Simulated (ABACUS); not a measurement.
Geometry relaxation of I (part 2 of 2)

The same run, continued: I (Fmmm, 1 atom in the cell); Kohn-Sham DFT of a periodic cell, TM, SG15 ONCV 1.2 PBE, no spin polarisation (ABACUS 3.10.1); cutoff 1115.67 eV, 6×6×6 k-mesh, fermi-dirac of 0.05 eV. The structure derives from a Materials Project entry.

Geometry of the input (Å; fractional positions):
```
4.5698  0.0000  0.0000
3.3452  2.9837  0.0000
1.2246  0.2378  2.9742
I  0.0000  0.0000  0.0000
```

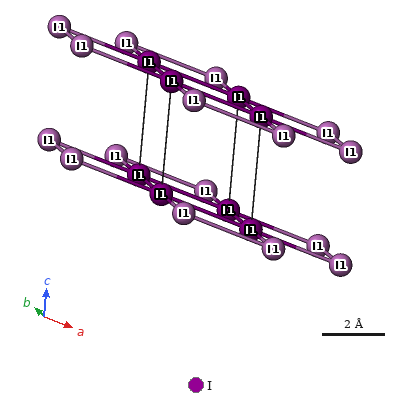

The geometry at step 2 of the log (ball-and-stick view of the reduced cell, seen slightly off an axis; neighbours outside the cell are drawn fainter; atoms are numbered from 1 in the order of the input).

Log, continued
```
      29  0.50000000  0.33333333 -0.33333333  0.0370      62
      30  0.50000000  0.33333333 -0.16666667  0.0093      63
[... 16 further k points ...]

                               nkstot now = 46
[... K-POINTS DIRECT COORDINATES: 46 rows ...]

           k-point number in this process = 12
       minimum distributed K point number = 11
[... stars of the k points ...]

[... K-POINTS CARTESIAN COORDINATES: 12 rows ...]

[... K-POINTS DIRECT COORDINATES: 12 rows ...]

 SETUP PLANE WAVES FOR WAVE FUNCTIONS
     energy cutoff for wavefunc (unit:Ry) = 82
              fft grid for wave functions = [ 48, 45, 36 ]
                    number of plane waves = 3761
                         number of sticks = 337

 PARALLEL PW FOR WAVE FUNCTIONS
     PROC   COLUMNS(POT)             PW
        1            337           3761
 --------------- sum -------------------
        1            337           3761

 SETUP NONLOCAL PSEUDOPOTENTIALS IN PLANE WAVE BASIS
 I non-local projectors:
 projector 1 L=0
 projector 2 L=0
 projector 3 L=1
 projector 4 L=1
 projector 5 L=2
 projector 6 L=2
      TOTAL NUMBER OF NONLOCAL PROJECTORS = 18

 Init Non-Local PseudoPotential table :
 Init Non-Local-Pseudopotential done.

                                     npwx = 3145

 -------------------------------------------
 SELF-CONSISTENT
 -------------------------------------------
                                 init_chg = atomic

 PW ALGORITHM --------------- ION=   1  ELEC=   1--------------------------------
 Notice: Threshold on eigenvalues was too large.
 hsover_error=0.17 > DRHO=0.00836658
 Origin diag ethr = 0.01
 New diag ethr = 4.92152e-05

 Density error is 0.00809587032595
                          Error Threshold = 4.92151823991e-05
----------------------------------------------------------
     Energy           Rydberg                 eV
----------------------------------------------------------
 E_KohnSham     -198.3298467487      -2698.4159992487
 E_Harris       -198.1991958387      -2696.6384024246
 E_Fermi        0.6014989437         8.1838129751
----------------------------------------------------------

 PW ALGORITHM --------------- ION=   1  ELEC=   2--------------------------------

 Density error is 0.000642445691971
                          Error Threshold = 4.76227666232e-05
----------------------------------------------------------
     Energy           Rydberg                 eV
----------------------------------------------------------
 E_KohnSham     -198.3641049344      -2698.8821057778
 E_Harris       -198.3483122492      -2698.6672352720
 E_Fermi        0.5969238130         8.1215651286
----------------------------------------------------------

 PW ALGORITHM --------------- ION=   1  ELEC=   3--------------------------------

 Density error is 0.000184758651818
                          Error Threshold = 3.77909230571e-06
----------------------------------------------------------
     Energy           Rydberg                 eV
----------------------------------------------------------
 E_KohnSham     -198.3673241410      -2698.9259053300
 E_Harris       -198.4865593356      -2700.5481833787
 E_Fermi        0.5944759249         8.0882599025
----------------------------------------------------------

 PW ALGORITHM --------------- ION=   1  ELEC=   4--------------------------------

 Density error is 1.27200552137e-05
                          Error Threshold = 1.08681559893e-06
----------------------------------------------------------
     Energy           Rydberg                 eV
----------------------------------------------------------
 E_KohnSham     -198.3674512820      -2698.9276351719
 E_Harris       -198.3982934478      -2699.3472643660
 E_Fermi        0.5915029584         8.0478106184
----------------------------------------------------------

 PW ALGORITHM --------------- ION=   1  ELEC=   5--------------------------------

 Density error is 1.47030119807e-07
                          Error Threshold = 7.48238541985e-08
----------------------------------------------------------
     Energy           Rydberg                 eV
----------------------------------------------------------
 E_KohnSham     -198.3674559617      -2698.9276988431
 E_Harris       -198.3638166909      -2698.8781840244
 E_Fermi        0.5905593368         8.0349719873
----------------------------------------------------------

 PW ALGORITHM --------------- ION=   1  ELEC=   6--------------------------------

 Density error is 7.19277146253e-09
                          Error Threshold = 8.64883057691e-10
----------------------------------------------------------
     Energy           Rydberg                 eV
----------------------------------------------------------
 E_KohnSham     -198.3674560321      -2698.9276998011
 E_KS(sigma->0) -198.3670938924      -2698.9227726380
 E_Harris       -198.3683623200      -2698.9400304802
 E_band         -25.5213320827       -347.2355368746
 E_one_elec     -97.3979654902       -1325.1673042744
 E_Hartree      48.5748711540        660.8950273099
 E_xc           -19.2984453627       -262.5688194750
 E_Ewald        -130.2451920537      -1772.0767490353
 E_entropy(-TS) -0.0007242794        -0.0098543263
 E_descf        0.0000000000         0.0000000000
 E_exx          0.0000000000         0.0000000000
 E_Fermi        0.5906414330         8.0360889640
----------------------------------------------------------

 charge density convergence is achieved
 final etot is -2698.9276998 eV
 EFERMI = 8.036088964 eV

 STATE ENERGY(eV) AND OCCUPATIONS    NSPIN == 1
 1/12 kpoint (Cartesian) = 0.0000 0.0000 0.0000 (3145 pws)
       1       -36.9062     0.00925926
       2       -36.8834     0.00925926
       3       -36.6483     0.00925926
       4       -36.6256     0.00925926
       5       -36.5653     0.00925926
       6       -5.84322     0.00925926
       7        6.66229     0.00925926
       8        9.17607    1.16095e-12
       9        9.57467    4.00506e-16
      10        13.2760    2.84041e-48
      11        16.2441    4.70215e-74
      12        16.9232    5.94283e-80
      13        20.4678        0.00000

 2/12 kpoint (Cartesian) = 0.037860 0.016151 0.039772 (3128 pws)
       1       -36.9007      0.0740741
       2       -36.8850      0.0740741
       3       -36.6492      0.0740741
       4       -36.6263      0.0740741
       5       -36.5631      0.0740741
       6       -5.52613      0.0740741
       7        6.50820      0.0740741
       8        7.24467      0.0740741
       9        9.54452    5.85593e-15
      10        14.0559    3.82305e-54
      11        16.7539    1.40501e-77
      12        17.1853    2.51331e-81
      13        19.3826        0.00000

 3/12 kpoint (Cartesian) = 0.075721 0.032302 0.079545 (3116 pws)
       1       -36.8917      0.0740741
       2       -36.8862      0.0740741
       3       -36.6514      0.0740741
       4       -36.6274      0.0740741
       5       -36.5584      0.0740741
       6       -4.74036      0.0740741
       7        4.19262      0.0740741
       8        6.52793      0.0740741
       9        9.89132    5.69340e-18
      10        13.7444    1.93970e-51
      11        17.3119    2.00096e-82
      12        17.4794    7.01427e-84
      13        20.4962        0.00000

 4/12 kpoint (Cartesian) = 0.11358 0.048453 0.11932 (3128 pws)
       1       -36.8916      0.0370370
       2       -36.8826      0.0370370
       3       -36.6527      0.0370370
       4       -36.6278      0.0370370
       5       -36.5559      0.0370370
       6       -4.21663      0.0370370
       7        2.88702      0.0370370
       8        6.51226      0.0370370
       9        10.0924    5.10382e-20
      10        12.9968    3.02531e-45
      11        17.5806    4.63240e-85
      12        19.7558        0.00000
      13        20.8518        0.00000

 5/12 kpoint (Cartesian) = 0.039249 0.016109 -0.017448 (3128 pws)
       1       -36.9062      0.0185185
       2       -36.8834      0.0185185
       3       -36.6482      0.0185185
       4       -36.6254      0.0185185
       5       -36.5652      0.0185185
       6       -5.74378      0.0185185
       7        5.70259      0.0185185
       8        9.07340    1.80998e-11
       9        9.48386    4.92546e-15
      10        14.8884    5.61806e-62
      11        15.9820    1.77849e-71
      12        16.4055    3.73433e-75
      13        21.1246        0.00000

 6/12 kpoint (Cartesian) = 0.077110 0.032260 0.022324 (3124 pws)
       1       -36.9007      0.0740741
       2       -36.8849      0.0740741
       3       -36.6491      0.0740741
       4       -36.6261      0.0740741
       5       -36.5629      0.0740741
       6       -5.35808      0.0740741
       7        5.19924      0.0740741
       8        7.07028      0.0740741
       9        9.39555    1.15227e-13
      10        15.9423    1.57529e-70
      11        16.2683    2.32188e-73
      12        18.5428        0.00000
      13        19.6638        0.00000

[... levels at 6 further k points ...]

------------------------------------------------------------------------------------------
 TOTAL-FORCE (eV/Angstrom)
------------------------------------------------------------------------------------------
                        I1         0.0000000000         0.0000000000         0.0000000000
------------------------------------------------------------------------------------------

----------------------------------------------------------------
 TOTAL-STRESS (KBAR)
----------------------------------------------------------------
         0.2941622922         0.2134142070        -0.2311573345
         0.2134142070         0.0055734203         0.0378937594
        -0.2311573345         0.0378937594        -0.0004856851
----------------------------------------------------------------
 TOTAL-PRESSURE: 0.099750 KBAR

 --------------------------------------------
 !FINAL_ETOT_IS -2698.9276998010927855 eV
 --------------------------------------------
```

Standard output
```
ABACUS v3.10.1

               Atomic-orbital Based Ab-initio Computation at UStc

 dft_functional readin is: MGGA_X_TM+MGGA_C_TM
 dft_functional in pseudopot file is: PBE
 Please make sure this is what you need

%%%%%%%%%%%%%%%%%%%%%%%%%%%%%%%%%%%%%%%%%%%%%%%%%%%%%%%%%%%%%%%%%%%%%%%%%%%%%%%%%%%%%%%%%%%%%%%%%%%%%%%%%
 Warning: the number of valence electrons in pseudopotential > 7 for I: [Kr] 4d10 5s2 5p5
 Pseudopotentials with additional electrons can yield (more) accurate outcomes, but may be less efficient.
 If you're confident that your chosen pseudopotential is appropriate, you can safely ignore this warning.
%%%%%%%%%%%%%%%%%%%%%%%%%%%%%%%%%%%%%%%%%%%%%%%%%%%%%%%%%%%%%%%%%%%%%%%%%%%%%%%%%%%%%%%%%%%%%%%%%%%%%%%%%

 UNIFORM GRID DIM        : 48 * 45 * 36
 UNIFORM GRID DIM(BIG)   : 48 * 45 * 36
func,idMGGA_X_TM 540
func,idMGGA_C_TM 251
 ---------------------------------------------------------
 Self-consistent calculations for electrons
 ---------------------------------------------------------
 SPIN    KPOINTS         PROCESSORS  THREADS
 1       46              4           4
 ---------------------------------------------------------
 Use plane wave basis
 ---------------------------------------------------------
 ELEMENT NATOM       XC
 I       1
 ---------------------------------------------------------
 Initial plane wave basis and FFT box
 ---------------------------------------------------------
 -------------------------------------------
 SELF-CONSISTENT :
 -------------------------------------------
 START CHARGE      : atomic
 ITER       ETOT/eV          EDIFF/eV         DRHO         DKIN
 DA1     -2.69841600e+03   0.00000000e+00   8.0959e-03   5.8246e-01
 DA2     -2.69888211e+03  -4.66106529e-01   6.4245e-04   1.9402e-01
 DA3     -2.69892591e+03  -4.37995523e-02   1.8476e-04   2.6983e-02
 DA4     -2.69892764e+03  -1.72984191e-03   1.2720e-05   3.5548e-03
 DA5     -2.69892770e+03  -6.36711247e-05   1.4703e-07   1.8180e-04
 DA6     -2.69892770e+03  -9.58020259e-07   7.1928e-09   1.0770e-04
----------------------------------------------------------------
 TOTAL-STRESS (KBAR)
----------------------------------------------------------------
         0.2941622922         0.2134142070        -0.2311573345
         0.2134142070         0.0055734203         0.0378937594
        -0.2311573345         0.0378937594        -0.0004856851
----------------------------------------------------------------
 TOTAL-PRESSURE: 0.099750 KBAR
```

Trajectory as extended XYZ (Å, eV, eV/Å), 5 frames, from step=0 to step=4
```
1
Lattice="4.5698 0.0000 0.0000 3.3452 2.9837 0.0000 1.2246 0.2378 2.9742" Properties=species:S:1:pos:R:3:forces:R:3 step=0 energy=-2698.91346 pressure_GPa=-1.08
I     0.0000    0.0000    0.0000    0.0000   0.0000   0.0000
1
Lattice="4.5057 -0.0040 0.0043 3.2957 2.9391 -0.0004 1.2100 0.2298 2.9341" Properties=species:S:1:pos:R:3:forces:R:3 step=1 energy=-2698.91929 pressure_GPa=-0.04
I     0.0000    0.0000    0.0000    0.0000   0.0000   0.0000
1
Lattice="4.3833 -0.0673 0.0729 3.1647 2.8754 0.0487 1.2185 0.2104 2.9353" Properties=species:S:1:pos:R:3:forces:R:3 step=2 energy=-2698.92613 pressure_GPa=0.10
I     0.0000    0.0000    0.0000    0.0000   0.0000   0.0000
1
Lattice="4.3252 -0.1011 0.1095 3.1002 2.8478 0.0764 1.2251 0.2020 2.9422" Properties=species:S:1:pos:R:3:forces:R:3 step=3 energy=-2698.92760 pressure_GPa=0.03
I     0.0000    0.0000    0.0000    0.0000   0.0000   0.0000
1
Lattice="4.3330 -0.0972 0.1052 3.1085 2.8520 0.0733 1.2246 0.2032 2.9423" Properties=species:S:1:pos:R:3:forces:R:3 step=4 energy=-2698.92770 pressure_GPa=0.01
I     0.0000    0.0000    0.0000    0.0000   0.0000   0.0000
```
